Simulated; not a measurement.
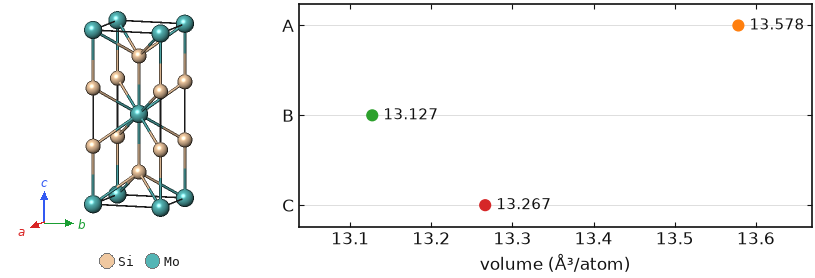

The figure shows the volume by functional for Si₂Mo, space group I4/mmm (No. 139). The labels are replaced by letters. In alphabetical order the cases are: PBE; PBE+D3(BJ); PBEsol. The conventional cell is drawn beside the plot.

The given structure:
```xyz
3
Lattice="-1.6000 1.6000 3.9305 1.6000 -1.6000 3.9305 1.6000 1.6000 -3.9305" Properties=species:S:1:pos:R:3 pbc="T T T"
Si    0.0000    0.0000    2.6177
Si    0.0000    0.0000    5.2433
Mo    0.0000    0.0000    0.0000
```

Computed with an electronic-structure code: volume and cell lengths of one structure relaxed by several density functionals; plane waves with PAW datasets, Γ-centred k mesh. All runs: no spin polarisation.

occupations Gaussian; smearing width 0.1 eV.

The space group named is that of the starting cell.

**Which letter stands for which functional?**

A: PBE (13.6 Å³/atom); B: PBE+D3(BJ) (13.1 Å³/atom); C: PBEsol (13.3 Å³/atom).

Run times: 3 of the runs behind this (inputs of 3 atoms) took 53 to 71 s of wall time each, on one thread of Intel Xeon Platinum 8488C (Sapphire Rapids). The hosts were shared, so the times are rough. The program was a development build.
